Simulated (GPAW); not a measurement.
This input was run:

```python
from ase import Atoms
from ase.dft.bandgap import bandgap
from ase.io import write
from ase.units import GPa
from gpaw import GPAW, PW, setup_paths

setup_paths.insert(0, '.')

atoms = Atoms(['Sb', 'Ga'],
              cell=[[0.0, 3.059, 3.059],
                    [3.059, 0.0, 3.059],
                    [3.059, 3.059, 0.0]],
              scaled_positions=[[0.75, 0.75, 0.75],
                                [0.0, 0.0, 0.0]],
              pbc=True)

calc = GPAW(mode=PW(600),
            xc='PBE',
            kpts={'size': (6, 6, 6), 'gamma': True},
            occupations={'name': 'fermi-dirac', 'width': 0.05},
            nbands=18,
            convergence={'density': 1e-05, 'energy': 1e-05},
            maxiter=150,
            txt='gpaw.txt')
atoms.calc = calc
energy = atoms.get_potential_energy()
forces = atoms.get_forces()
stress = atoms.get_stress()
calc.write('gs.gpw')
write('result.traj', atoms)
print(f'Energy: {energy:.6f} eV')
print('Forces (eV/A):')
print(forces.round(4))
print('Stress (GPa):', (stress / GPa).round(3))
print('Fermi level:', round(calc.get_fermi_level(), 4), 'eV')
print(f'Gap: {bandgap(calc)[0]:.4f} eV, direct: {bandgap(calc, direct=True)[0]:.4f} eV')

path = atoms.cell.bandpath('GXWKGLUWLK,UX', npoints=80, eps=1e-4)
bs_calc = calc.fixed_density(kpts=path, symmetry='off', nbands=30,
                             convergence={'bands': 'CBM+6.0', 'eigenstates': 1e-6}, txt='bands.txt')
bs = bs_calc.band_structure()
bs.write('bs.json')
print(f'Gap on the path: {bandgap(bs_calc)[0]:.4f} eV')
```

System: zincblende GaSb, space group F-43m (No. 216), 2 atoms in the primitive cell.

Method: PBE, PAW data sets generated in the run's folder for this functional, no spin polarisation, no spin-orbit coupling, 6×6×6 k mesh, 600 eV cutoff, Fermi-Dirac smearing of 0.05 eV (GPAW).

Predict the main features of the band structure. The path is Γ–X–W–K–Γ–L–U–W–L–K|U–X.

The bands leave a gap. The gap along this path is 0.09 eV and direct: both edges lie at Γ. It is not wide against the smearing used. Three bands meet at the valence-band top at Γ: it is triply degenerate (spin aside). The direct gaps are 1.59 eV at L, 0.09 eV at Γ and 3.61 eV at K.

Spin-orbit coupling is left out, which matters for Sb and can close so small a gap. LDA, GGA and most meta-GGA functionals understate gaps.

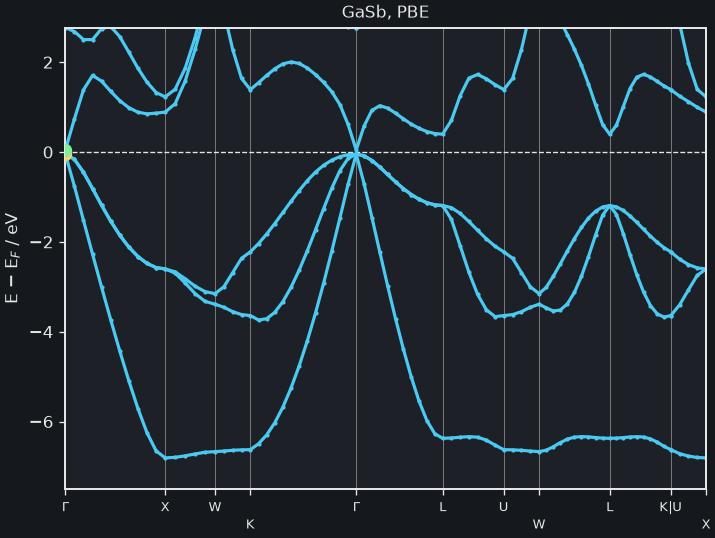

Band structure. Energies are counted from the Fermi level.

The PBE band structure behind this (2 atoms in its input) took 16 s of wall time on one thread of AMD EPYC 9R45 (Zen 5). The host was shared with other jobs, which can slow a run.
